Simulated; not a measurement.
# Energy of Rh along a shift of atoms along one path

System: Rh (P4/nmm, 2 atoms in the cell).
Method: DFT PBEsol, scalar-relativistic, plane waves, PAW, no spin polarisation.

The 7 runs differ only in the geometry, by a shift of atoms along one path in a fixed cell. The shift s is measured from run 4: Rh1 moves along the Cartesian direction (1.00, 0.00, 0.00), and Rh2 with it in fixed proportion. The structure derives from an entry of the Crystallography Open Database.

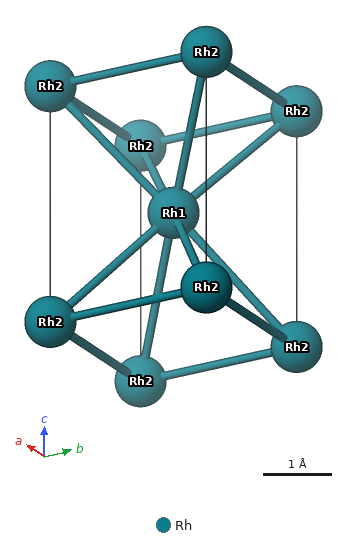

Figure 1. The structure of run 4 (ball-and-stick view of the cell of the calculation, seen at an oblique angle; atoms are numbered from 1 in the order of the input). An atom can appear more than once, as a periodic image.

## Input of run 4
```yaml
crystal:
  lattice:
    - [0.0, -1.8899965797, -1.8899965797]
    - [0.0, 1.8899965797, -1.8899965797]
    - [3.7799931594, 0.0, 0.0]
  atoms:
    - { symbol: Rh, position: [0.5, 0.5, 0.5079365223] }
    - { symbol: Rh, position: [0.0, 0.0, -0.0079365223] }
basis:
  ecutwfc: 420
kpoints:
  mp_grid: { grid: [22, 22, 16] }
hamiltonian:
  xc: pbesol
scf:
  occupations: { method: gaussian, width: 0.15 }
output:
  forces: true
  stress: true
  eigenvalues: true
```

Command:
```bash
dft run input.yaml --threads 2 --pin off --max-ram 5120MiB --backend cpu --events-out ev --progress --plain --runs-dir out
```

Lattice vectors (Å) and fractional positions of run 4:
```
   0.000000   -1.889997   -1.889997
   0.000000    1.889997   -1.889997
   3.779993    0.000000    0.000000
Rh  0.500000  0.500000  0.507937
Rh  0.000000  0.000000 -0.007937
```

Run 5 differs from it as follows:
```diff
-    - { symbol: Rh, position: [0.5, 0.5, 0.5079365223] }
-    - { symbol: Rh, position: [0.0, 0.0, -0.0079365223] }
+    - { symbol: Rh, position: [0.5, 0.5, 0.5119047834] }
+    - { symbol: Rh, position: [0.0, 0.0, -0.0119047834] }
```

## Results, with one run withheld

```tsv
run	shift s of Rh1 (Å)	free energy per atom, from the lowest run given (meV)	pressure (GPa)	force along the path (eV/Å)
1	−0.1500	158.22	9.13	5.591
2	−0.0900	36.44	2.32	2.616
3	−0.0150	0.00	0.22	−0.643
4	0.0000	7.24	0.64	−1.289
5	0.0150	?	?	?
6	0.0600	86.18	5.14	−4.037
7	0.0750	119.28	6.99	−4.797
```

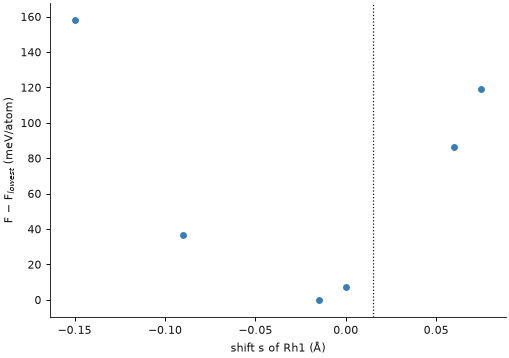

Figure 2. Free energy per atom of the runs given; the dotted line marks run 5.

Estimate the energy of run 5 from the others.

A cubic polynomial in the coordinate, fitted to the 6 runs given, misses them by at most 0.64 meV per atom. With x = s + 0.0200, it reads F = −1.794 + 232.24 x + 11060 x² − 1468.8 x³ (meV per atom). At run 5 it gives 19.82 meV per atom, and the run itself gives 19.35. The slope of the fit gives a force −dF/ds of −2.002 eV/Å along the path (summed over the atoms that move), and the printed forces give −1.944 eV/Å. The fit has its minimum at s = −0.0305 Å.

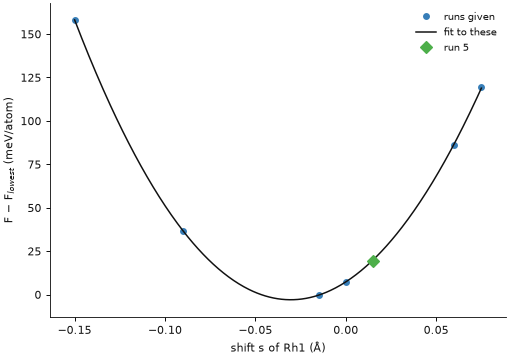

Figure 3. The fit and the withheld run.

## Output, shortened to warnings, some set-up lines, iterations and results (run 5)
```
Basis set: ecut = 420 eV, 513 PW (Γ), exchange–correlation on 36×36×54 points (8 copies of the dense FFT grid, shifted against one another)
Symmetry: 16 space group operations
k-points: 702 of 7744
Initial density: superposition of atomic densities (neutral atoms: chi_scale 0, normalization atom), corrected by the library's trained network
[...]
SCF iter   1: F=—  HF=-12677.467735 eV  |F-HF|=—  |Δ(HF+E_count)|=         —  Δρ=9.74e-3  dr2=2.08e-2  ethr=1.77e-3  ⟨swp⟩=4.6  Hψ=55891  notcnv=0
SCF iter   2: F=—  HF=-12677.464637 eV  |F-HF|=—  |Δ(HF+E_count)|=   3.10e-3  Δρ=4.95e-3  dr2=5.38e-3  ethr=6.10e-5  ⟨swp⟩=2.0  Hψ=26085  notcnv=0
SCF iter   3: F=—  HF=-12677.462760 eV  |F-HF|=—  |Δ(HF+E_count)|=   1.88e-3  Δρ=4.39e-4  dr2=3.48e-5  ethr=1.58e-5  ⟨swp⟩=2.0  Hψ=20933  notcnv=0
SCF iter   4: F=—  HF=-12677.462723 eV  |F-HF|=—  |Δ(HF+E_count)|=   3.75e-5  Δρ=2.79e-4  dr2=3.84e-5  ethr=1.02e-7  ⟨swp⟩=2.1  Hψ=26284  notcnv=0
SCF iter   5: F=—  HF=-12677.462712 eV  |F-HF|=—  |Δ(HF+E_count)|=   1.13e-5  Δρ=6.28e-5  dr2=2.28e-7  ethr=1.02e-7  ⟨swp⟩=2.0  Hψ=20967  notcnv=0
SCF iter   6: F=-12677.462712 eV  HF=-12677.462712 eV  |F-HF|=7.43e-9  |Δ(HF+E_count)|=   9.28e-9  Δρ=9.20e-6  dr2=1.43e-8  ethr=2.94e-10  ⟨swp⟩=5.2  Hψ=64024  notcnv=0
SCF 1 converged in 6 iterations: F = -12677.462712 eV  dr2 = 1.43e-8
SCF converged after 6 iterations
Free energy (F): -12677.462712 eV
Harris-Foulkes:  -12677.462712 eV  (|F-HF|=7.43e-9)
Internal energy: -12677.433952 eV  (E = F + TS)
E sigma→0 (E₀):  -12677.448332 eV
Entropy (-TS):   -0.028760 eV (-14.380 meV/atom)
Fermi energy:    22.780592 eV
--- Per-component energies (eV) ---
  E_band       = -159.903918
  E_kinetic    = 1147.722824
  E_local      = -3092.911074  (includes V_loc(G=0)·N_el)
  E_nonlocal   = 712.617975
  E_hartree    = 1086.284395
  E_xc         = -441.772070
  E_vxc        = -556.663496  (∫ρ·V_xc dr)
  E_paw        = -7047.642798  (= ΣΔE_a)
  E_vpaw       = -543.238510  (= ΣTr[D̂ρ^β])
  E_aug_tail   = 0.001635  (compensation charges beyond the density's cutoff)
  E_ewald      = -5042.287238
  E_core_change = 0.552399  (= ΣΔE_core)
  E_smearing   = -0.028760  (= −TS)
  E_closure    = -0.000000  (closes the sum)
  Σ components = -12677.462712   (vs F -12677.462712, Δ=0.00e0)
--- Forces (eV/Å), atoms counted from 1 ---
  atom   1  Rh    -0.97199789    -0.00000000     0.00000000
  atom   2  Rh     0.97199789     0.00000000     0.00000000
  max |Σ_I F_I| component: 3.47e-18 eV/Å
--- Stress (GPa, compression-positive) ---
        1.465152      -0.000000       0.000000
       -0.000000       1.279962       0.000000
        0.000000      -0.000000       1.279962
  P = ⅓ Tr σ = 1.3417 GPa (13.417 kbar)
```

Timing: 7 timed runs behind this (PBEsol single point; inputs of 2 atoms) needed 8.3 to 8.5 s of wall time each (median 8.4 s), on 2 threads of Arm Neoverse V2. The hosts were shared with other jobs. The program was a development build.
